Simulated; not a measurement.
Consider Li₂S.

```xyz
12
Lattice="5.6224 0.0000 0.0000 0.0000 5.6224 0.0000 0.0000 0.0000 5.6224" Properties=species:S:1:pos:R:3 pbc="T T T"
Li    1.4056    1.4056    1.4056
Li    4.2168    4.2168    1.4056
Li    4.2168    1.4056    4.2168
Li    1.4056    4.2168    4.2168
Li    4.2168    1.4056    1.4056
Li    1.4056    4.2168    1.4056
Li    1.4056    1.4056    4.2168
Li    4.2168    4.2168    4.2168
S     0.0000    0.0000    0.0000
S     2.8112    2.8112    0.0000
S     2.8112    0.0000    2.8112
S     0.0000    2.8112    2.8112
```

Space group Fm-3m; changed on purpose from its base cell (strain -0.015 along x and y, -0.015 along z, atoms carried along).

Theory: DFT r2SCAN, scalar-relativistic, plane waves, PAW.

What can the converged valence pseudo-density and electron localisation function tell about the bonding?

Answer. Li–S (2.43 Å): ρ is about 0.31 e/Å³ halfway; the ELF peaks at about 0.85 in the valence shell of S, 0.9 Å from its nucleus, and falls to about 0 next to Li (a closed-shell, largely ionic contact).

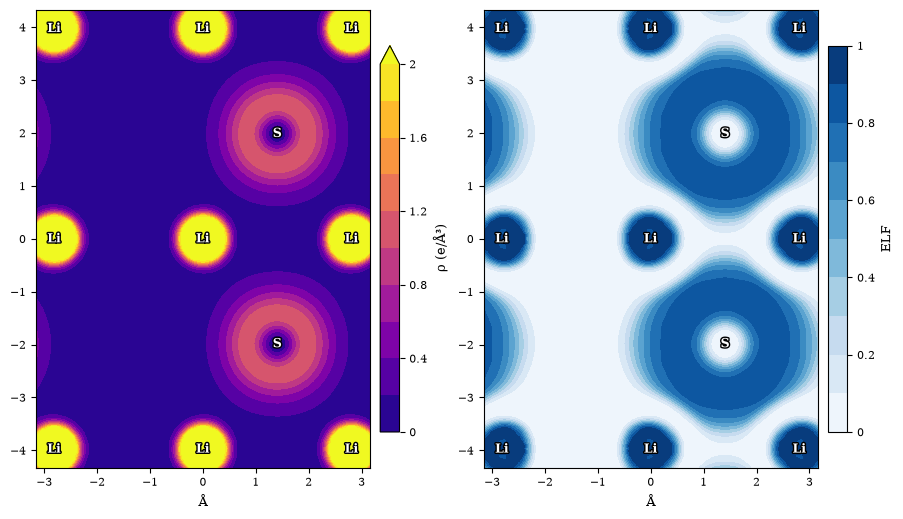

Computed valence pseudo-density and electron localisation function on the (110) plane of the conventional cell, in this order. 

In a PAW calculation such maps are meaningful between the atoms, not at the nuclei.

The r2SCAN single point behind this (3 atoms in its input) took 2.4 s of wall time on one thread of Arm Neoverse V2, with a peak memory of 0.4 GiB. Command: `dft run input.yaml --threads 1 --pin off --max-ram 2560MiB --backend cpu --events-out ev --progress --plain --runs-dir out`. The host was shared, so the time is rough. The program was a development build.
